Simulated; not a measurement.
# Ga2Pt (Fm-3m): further runs

Runs on Ga2Pt. Level: PBEsol. Tasks: single point, band structure.

Program: an electronic-structure code. These are calculated values, not measurements. Logs are shortened: lines on timing, memory, paths and dates and some standing lists are left out, and cuts for length are marked.

## 1. The structure

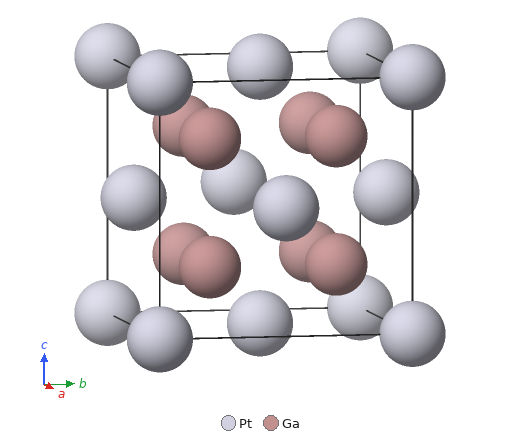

The structure, seen slightly off an axis (platinum light grey, gallium pink).

## 2. Single point, PBEsol, 16.18 Å³/atom (volume scaled by 0.94)

File input.yaml:

```yaml
crystal:
  lattice:
    - [0.0, 2.8951667443, 2.8951667443]
    - [2.8951667443, 0.0, 2.8951667443]
    - [2.8951667443, 2.8951667443, 0.0]
  atoms:
    - { symbol: Pt, position: [0.0, 0.0, 0.0] }
    - { symbol: Ga, position: [0.75, 0.75, 0.75] }
    - { symbol: Ga, position: [0.25, 0.25, 0.25] }
kpoints:
  mp_grid: { grid: [8, 8, 8] }
scf:
  occupations: { method: fermi_dirac, width: 0.05 }
hamiltonian:
  xc: pbesol
  pseudopotentials: { kind: all_electron, lapw: { basis_error: 0.001 } }
output:
  forces: true
  stress: true
  eigenvalues: true
```

Potentials or basis: all-electron LAPW, scalar-relativistic.

On the command line:

```sh
dft run input.yaml --threads 2 --pin off --max-ram 8192MiB --backend cpu --events-out ev --progress --plain --runs-dir out
```

Output:

```text
Warning: RAYON_NUM_THREADS=2 ignored (pool sized by the plan → 2); use --threads N
LAPW: plane waves up to 9.215 Å⁻¹, error target 1.0e-3 eV per atom; small_component_spin mean_spin; Ga in spheres of 1.222 Å, 21 of its electrons in bands, Dirac shells []; Pt in spheres of 1.285 Å, 42 of its electrons in bands, Dirac shells [] (how accurate: hamiltonian.pseudopotentials.lapw.basis_error, Limitations)
Engine: dft, aarch64-unknown-linux-gnu
Pseudopotentials: kind: all_electron
Pseudopotential: Pt, LAPW, valence charge 42, lapw/all_electron/scalar/gaussian/Pt, Koelling and Harmon's equation, gaussian nucleus
Pseudopotential: Ga, LAPW, valence charge 21, lapw/all_electron/scalar/gaussian/Ga, Koelling and Harmon's equation, gaussian nucleus
Functional definition: PBEsol
  exchange = pbesol_x
  correlation = pbesol_c
Crystal: 3 atoms, lattice volume = 48.535 Å³
Basis set: ecut = 323.52664206402505 eV, 645 PW (Γ), exchange–correlation at level 2
Bands: 51, of which v1, the nominal top of the filled ones, is band 42 counted from 1 (41 counted from 0)
Symmetry: 48 space group operations
Space group: Fm-3m (ITA 225), of the structure as read, at distance tolerance 3.6e-5 Å
k-points: 29 of 512
Non-local potential: Pt, projectors of the file, none
Non-local potential: Ga, projectors of the file, none
Initial density: superposition of atomic densities (chi_scale 0.1, normalization cell, long waves kept (reshape's long-wave potential 0.00 eV rms))
Initial wavefunctions: plane waves of lowest kinetic energy (no species holds an atomic orbital)
Functional: x = pbesol(κ = 0.804, μ = 0.12345679012345678), c = pbesol(β = 0.046)
iter 1 solved again at ethr=3.29e-4 eV; its pass at ethr=1.00e-1 eV (dr2=2.77e-1 eV) is discarded
SCF iter   1: F=—  HF=-606540.324311 eV  |F-HF|=—  |Δ(HF+E_count)|=         —  Δρ=3.07e-2  dr2=2.77e-1  ethr=3.29e-4  ⟨swp⟩=2.6  Hψ=9262  notcnv=0
preconditioner: auto → LDOS  [insulator: Δε(μ)=0.139 eV  Ē_g=17.637 eV  σ=0.050 eV  W_gap=0.60  n_scr=14 (ndim 8)  ℏωp=32.0 eV  f_vac=0.084  D(μ)=1.34/eV (n_scr^D=14)  ε∞_Penn≈4.3  β→1.0]
iter 2 solved again at ethr=2.28e-5 eV; its pass at ethr=3.29e-4 eV (dr2=1.91e-2 eV) is discarded
SCF iter   2: F=—  HF=-606540.152520 eV  |F-HF|=—  |Δ(HF+E_count)|=   1.72e-1  Δρ=5.80e-3  dr2=1.91e-2  ethr=2.28e-5  ⟨swp⟩=2.0  Hψ=7499  notcnv=0
SCF iter   3: F=—  HF=-606539.916191 eV  |F-HF|=—  |Δ(HF+E_count)|=   2.36e-1  Δρ=4.40e-3  dr2=4.86e-3  ethr=2.28e-5  ⟨swp⟩=3.0  Hψ=4979  notcnv=0
SCF iter   4: F=—  HF=-606539.863383 eV  |F-HF|=—  |Δ(HF+E_count)|=   5.28e-2  Δρ=2.42e-3  dr2=1.61e-3  ethr=5.79e-6  ⟨swp⟩=3.0  Hψ=4363  notcnv=0
SCF iter   5: F=—  HF=-606539.862896 eV  |F-HF|=—  |Δ(HF+E_count)|=         —  Δρ=5.38e-4  dr2=7.39e-5  ethr=1.91e-6  ⟨swp⟩=2.0  Hψ=4205  notcnv=0
the basis was enlarged: its passes take 99.7 KiB over the memory plan, 2 of 2 planned eigensolver slots
SCF iter   6: F=—  HF=-606539.862736 eV  |F-HF|=—  |Δ(HF+E_count)|=   1.60e-4  Δρ=1.67e-4  dr2=6.75e-6  ethr=8.80e-8  ⟨swp⟩=2.0  Hψ=4205  notcnv=0
SCF iter   7: F=—  HF=-606539.862742 eV  |F-HF|=—  |Δ(HF+E_count)|=   6.08e-6  Δρ=2.61e-5  dr2=1.54e-7  ethr=8.04e-9  ⟨swp⟩=2.6  Hψ=4227  notcnv=0
SCF iter   8: F=-606539.862742 eV  HF=-606539.862742 eV  |F-HF|=2.21e-9  |Δ(HF+E_count)|=   1.28e-7  Δρ=3.80e-6  dr2=2.94e-9  ethr=1.84e-10  ⟨swp⟩=3.0  Hψ=4294  notcnv=0
SCF 1 converged in 8 iterations: F = -606539.862742 eV  dr2 = 2.94e-9
SCF converged after 8 iterations
Free energy (F): -606539.862742 eV
Harris-Foulkes:  -606539.862742 eV  (|F-HF|=2.21e-9)
Internal energy: -606539.852662 eV  (E = F + TS)
E sigma→0 (E₀):  -606539.857702 eV
Entropy (-TS):   -0.010080 eV (-3.360 meV/atom)
Fermi energy:    18.180718 eV
--- Per-component energies (eV) ---
  E_band       = -5046.323283
  E_kinetic    = 676478.484605
  E_xc         = -13595.558105
  E_electrostatic = -1269422.779162  (all electrons and nuclei)
  E_smearing   = -0.010080  (= −TS)
  E_closure    = 0.000000  (closes the sum)
  E_atoms      = -606524.594002  (free atoms, spherical and without spin; not in F)
  Σ components = -606539.862742   (vs F -606539.862742, Δ=0.00e0)
  Basis errors (estimates in eV, not in F): energy 3.6e-4 per atom: plane waves 3.2e-4 (1.8e-4 summed), levels above the bands 3.8e-105, relativity 3.4e-8, radial functions 4.3e-5, core shells 1.1e-6; eigenvalues (radial functions only) 2.4e-6; not estimated: angular momenta, meshes, grids; target (lapw.basis_error) 1.0e-3; muffin-tin radii Ga 1.222 Å, Pt 1.285 Å
--- Forces (eV/Å), atoms counted from 1 ---
  atom   1  Pt    -0.00000000     0.00000000     0.00000000
  atom   2  Ga     0.00000000     0.00000000     0.00000000
  atom   3  Ga    -0.00000000    -0.00000000    -0.00000000
  max |Σ_I F_I| component: 2.31e-18 eV/Å
--- Stress (GPa, compression-positive) ---
       10.513455      -0.000000       0.000000
       -0.000000      10.513455       0.000000
        0.000000       0.000000      10.513455
  P = ⅓ Tr σ = 10.5135 GPa (105.135 kbar)
--- Band table (eV; the first three rows and the last of 29) ---
  k-point 0: bands = ["-285.3299", "-285.3299", "-285.3299", "-285.2937", "-285.2937", "-125.2001", "-125.1997", "-80.7781", "-76.1056", "-76.1056", "-76.1056", "-76.1030", "-76.1030", "-76.1030", "-49.3007", "-49.2737", "-49.2737", "-49.2737", "-49.2529", "-49.2529", "-49.2529", "-35.0063", "-35.0063", "-35.0063", "3.0505", "3.0505", "3.1812", "3.1812", "3.1812", "3.3823", "3.3823", "3.3823", "3.5488", "3.5488", "6.4787", "12.7493", "12.7493", "12.7493", "14.6282", "14.6282", "18.6454", "23.6168", "23.6168", "23.6168", "23.7176", "23.7176", "23.7176", "24.4482", "24.4482", "24.4482", "26.5804"]
  k-point 1: bands = ["-285.3299", "-285.3299", "-285.3299", "-285.2937", "-285.2937", "-125.2001", "-125.1997", "-80.7781", "-76.1055", "-76.1055", "-76.1055", "-76.1031", "-76.1031", "-76.1031", "-49.3007", "-49.2737", "-49.2737", "-49.2737", "-49.2529", "-49.2529", "-49.2529", "-35.0068", "-35.0063", "-35.0063", "3.0698", "3.0698", "3.1746", "3.1885", "3.1885", "3.3752", "3.3752", "3.3829", "3.5287", "3.5287", "6.7125", "12.4655", "12.8486", "12.8486", "14.5794", "14.5794", "18.8867", "20.9042", "22.3097", "22.3097", "23.9303", "24.2275", "24.2275", "25.1916", "25.1916", "25.3498", "28.3882"]
  k-point 2: bands = ["-285.3299", "-285.3299", "-285.3299", "-285.2937", "-285.2937", "-125.2001", "-125.1998", "-80.7781", "-76.1052", "-76.1052", "-76.1052", "-76.1034", "-76.1034", "-76.1033", "-49.3007", "-49.2737", "-49.2737", "-49.2737", "-49.2529", "-49.2529", "-49.2529", "-35.0081", "-35.0065", "-35.0065", "3.1241", "3.1241", "3.1723", "3.2091", "3.2091", "3.3546", "3.3546", "3.3691", "3.4733", "3.4733", "7.3862", "11.8512", "13.0712", "13.0712", "14.5254", "14.5254", "17.4235", "20.5222", "20.9735", "20.9735", "23.2069", "24.0398", "24.0398", "26.1720", "26.7971", "26.7971", "31.7146"]
  k-point 28: bands = ["-285.3299", "-285.3299", "-285.3299", "-285.2937", "-285.2937", "-125.1999", "-125.1999", "-80.7781", "-76.1059", "-76.1058", "-76.1043", "-76.1043", "-76.1027", "-76.1027", "-49.3007", "-49.2737", "-49.2737", "-49.2737", "-49.2529", "-49.2529", "-49.2529", "-35.0088", "-35.0088", "-35.0075", "3.1654", "3.1664", "3.1664", "3.2177", "3.2927", "3.2927", "3.3090", "3.3714", "3.4152", "3.4152", "11.0123", "11.0123", "12.4620", "12.7385", "14.4251", "14.9458", "15.1508", "15.1508", "17.1619", "23.4280", "23.4280", "25.6597", "25.7292", "28.0604", "30.9167", "31.9314", "31.9314"]
```

It took 11 s on 2 threads of Arm Neoverse V2, shared host; peak memory 0.46 GiB.

What came out:

```
Free energy            : -606539.8627 eV
Pressure               : 10.5 GPa
Band gap on the k mesh : none (metal or under the smearing width)
```

## 3. Single point, PBEsol, 16.52 Å³/atom (volume scaled by 0.96)

Changes to input.yaml since step 2:

```diff
@@ -2,5 +2,5 @@
   lattice:
-    - [0.0, 2.8951667443, 2.8951667443]
-    - [2.8951667443, 0.0, 2.8951667443]
-    - [2.8951667443, 2.8951667443, 0.0]
+    - [0.0, 2.9155559143, 2.9155559143]
+    - [2.9155559143, 0.0, 2.9155559143]
+    - [2.9155559143, 2.9155559143, 0.0]
   atoms:
```

Potentials or basis: all-electron LAPW, scalar-relativistic.

On the command line:

```sh
dft run input.yaml --threads 2 --pin off --max-ram 8192MiB --backend cpu --events-out ev --progress --plain --runs-dir out
```

It took 9.8 s on 2 threads of Arm Neoverse V2, shared host; peak memory 0.45 GiB.

The run converged. Its results:

| Item | Value |
| --- | --- |
| Free energy | -606539.9184 eV |
| Pressure | 6.8 GPa |
| Band gap on the k mesh | none (metal or under the smearing width) |

## 4. Single point, PBEsol, 16.87 Å³/atom (volume scaled by 0.98)

Changes to input.yaml since step 3:

```diff
@@ -2,5 +2,5 @@
   lattice:
-    - [0.0, 2.9155559143, 2.9155559143]
-    - [2.9155559143, 0.0, 2.9155559143]
-    - [2.9155559143, 2.9155559143, 0.0]
+    - [0.0, 2.9356638319, 2.9356638319]
+    - [2.9356638319, 0.0, 2.9356638319]
+    - [2.9356638319, 2.9356638319, 0.0]
   atoms:
```

On the command line:

```sh
dft run input.yaml --threads 2 --pin off --max-ram 8192MiB --backend cpu --events-out ev --progress --plain --runs-dir out
```

Wall time 9.8 s (2 threads of Arm Neoverse V2, shared host); peak memory 0.45 GiB.

It converged, with:

```yaml
Free_energy: -606539.9516 eV
Pressure: 3.6 GPa
Band_gap_on_the_k_mesh: none (metal or under the smearing width)
```

## 5. Single point, PBEsol, 17.21 Å³/atom

Changes to input.yaml since step 4:

```diff
@@ -2,5 +2,5 @@
   lattice:
-    - [0.0, 2.9356638319, 2.9356638319]
-    - [2.9356638319, 0.0, 2.9356638319]
-    - [2.9356638319, 2.9356638319, 0.0]
+    - [0.0, 2.9555, 2.9555]
+    - [2.9555, 0.0, 2.9555]
+    - [2.9555, 2.9555, 0.0]
   atoms:
```

On the command line:

```sh
dft run input.yaml --threads 2 --pin off --max-ram 8192MiB --backend cpu --events-out ev --progress --plain --runs-dir out
```

Wall time 9.9 s (2 threads of Arm Neoverse V2, shared host); peak memory 0.45 GiB.

The run converged. Its results:

```
Free energy            : -606539.9652 eV
Pressure               : 0.7 GPa
Band gap on the k mesh : none (metal or under the smearing width)
```

## 6. Single point, PBEsol, 17.56 Å³/atom (volume scaled by 1.02)

Changes to input.yaml since step 5:

```diff
@@ -2,5 +2,5 @@
   lattice:
-    - [0.0, 2.9555, 2.9555]
-    - [2.9555, 0.0, 2.9555]
-    - [2.9555, 2.9555, 0.0]
+    - [0.0, 2.9750734181, 2.9750734181]
+    - [2.9750734181, 0.0, 2.9750734181]
+    - [2.9750734181, 2.9750734181, 0.0]
   atoms:
```

Potentials or basis: all-electron LAPW, scalar-relativistic.

On the command line:

```sh
dft run input.yaml --threads 2 --pin off --max-ram 8192MiB --backend cpu --events-out ev --progress --plain --runs-dir out
```

It took 9.9 s on 2 threads of Arm Neoverse V2, shared host; peak memory 0.45 GiB.

Results (log left out):

```
Free energy            : -606539.9613 eV
Pressure               : -1.8 GPa
Band gap on the k mesh : none (metal or under the smearing width)
```

## 7. Single point, PBEsol, 17.90 Å³/atom (volume scaled by 1.04)

Changes to input.yaml since step 6:

```diff
@@ -2,5 +2,5 @@
   lattice:
-    - [0.0, 2.9750734181, 2.9750734181]
-    - [2.9750734181, 0.0, 2.9750734181]
-    - [2.9750734181, 2.9750734181, 0.0]
+    - [0.0, 2.994392618, 2.994392618]
+    - [2.994392618, 0.0, 2.994392618]
+    - [2.994392618, 2.994392618, 0.0]
   atoms:
```

On the command line:

```sh
dft run input.yaml --threads 2 --pin off --max-ram 8192MiB --backend cpu --events-out ev --progress --plain --runs-dir out
```

Run time: 10 s. Hardware: 2 threads of Arm Neoverse V2, shared host; peak memory 0.45 GiB.

The run converged. Its results:

```yaml
Free_energy: -606539.9423 eV
Pressure: -4.0 GPa
Band_gap_on_the_k_mesh: none (metal or under the smearing width)
```

## 8. Single point, PBEsol, 18.24 Å³/atom (volume scaled by 1.06)

Changes to input.yaml since step 7:

```diff
@@ -2,5 +2,5 @@
   lattice:
-    - [0.0, 2.994392618, 2.994392618]
-    - [2.994392618, 0.0, 2.994392618]
-    - [2.994392618, 2.994392618, 0.0]
+    - [0.0, 3.0134656967, 3.0134656967]
+    - [3.0134656967, 0.0, 3.0134656967]
+    - [3.0134656967, 3.0134656967, 0.0]
   atoms:
```

On the command line:

```sh
dft run input.yaml --threads 2 --pin off --max-ram 8192MiB --backend cpu --events-out ev --progress --plain --runs-dir out
```

It took 10 s on 2 threads of Arm Neoverse V2, shared host; peak memory 0.45 GiB.

It converged, with:

```yaml
Free_energy: -606539.9100 eV
Pressure: -6.0 GPa
Band_gap_on_the_k_mesh: none (metal or under the smearing width)
```

## 9. Band structure, PBEsol

File input.yaml:

```yaml
crystal:
  lattice:
    - [0.0, 2.9555, 2.9555]
    - [2.9555, 0.0, 2.9555]
    - [2.9555, 2.9555, 0.0]
  atoms:
    - { symbol: Pt, position: [0.0, 0.0, 0.0] }
    - { symbol: Ga, position: [0.75, 0.75, 0.75] }
    - { symbol: Ga, position: [0.25, 0.25, 0.25] }
kpoints:
  mp_grid: { grid: [8, 8, 8] }
  band_path:
    path:
      - [0.0, 0.0, 0.0]
      - [0.5, 0.0, 0.5]
      - [0.5, 0.25, 0.75]
      - [0.375, 0.375, 0.75]
      - [0.0, 0.0, 0.0]
      - [0.5, 0.5, 0.5]
      - [0.625, 0.25, 0.625]
      - [0.5, 0.25, 0.75]
    npoints: 6
scf:
  occupations: { method: fermi_dirac, width: 0.05 }
hamiltonian:
  xc: pbesol
  pseudopotentials: { kind: all_electron, lapw: { basis_error: 0.002 } }
output:
  forces: true
  stress: true
  eigenvalues: true
```

Potentials or basis: all-electron LAPW, scalar-relativistic.

On the command line:

```sh
dft run input.yaml --threads 2 --pin off --max-ram 8192MiB --backend cpu --events-out ev --progress --plain --runs-dir out
```

Wall time 15 s (2 threads of Arm Neoverse V2, shared host); peak memory 0.41 GiB.

It converged, with:

* Free energy: -606539.9644 eV
* Pressure: 0.7 GPa
* Band gap along the path: none (metal or under the smearing width)

Levels at the corners of the path, in eV from the Fermi level:
```tsv
point	band 39	band 40	band 41	band 42	band 43	band 44	band 45	band 46	band 47	band 48
Γ	-3.30	-3.30	0.15	5.23	5.23	5.23	5.25	5.25	5.25	6.22
X	-3.51	-3.10	-2.85	-1.84	-1.84	1.96	4.21	10.51	10.51	10.66
W	-3.50	-3.01	-2.83	-2.83	-0.92	4.95	4.95	7.25	7.36	9.49
K	-3.69	-3.54	-2.95	-1.99	-0.68	2.80	6.15	7.78	7.81	10.13
Γ	-3.30	-3.30	0.15	5.23	5.23	5.23	5.25	5.25	5.25	6.22
L	-3.39	-3.19	-3.19	1.29	1.29	3.00	4.13	5.44	5.44	10.94
U	-3.69	-3.54	-2.95	-1.99	-0.68	2.80	6.15	7.78	7.81	10.13
W	-3.50	-3.01	-2.83	-2.83	-0.92	4.95	4.95	7.25	7.36	9.49
```

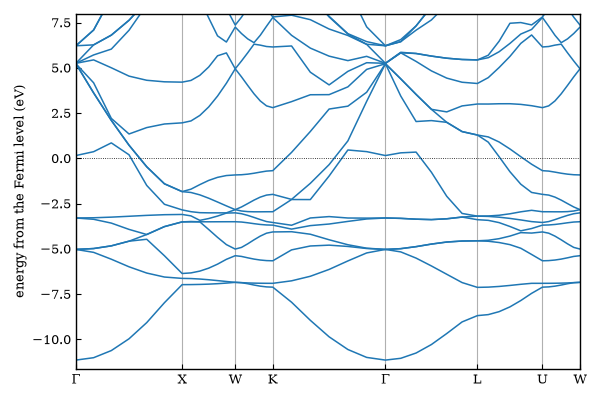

Bands along the path. Deeper bands lie below the picture.

Caveat: spin-orbit coupling is left out, which moves the levels of the heavy elements.
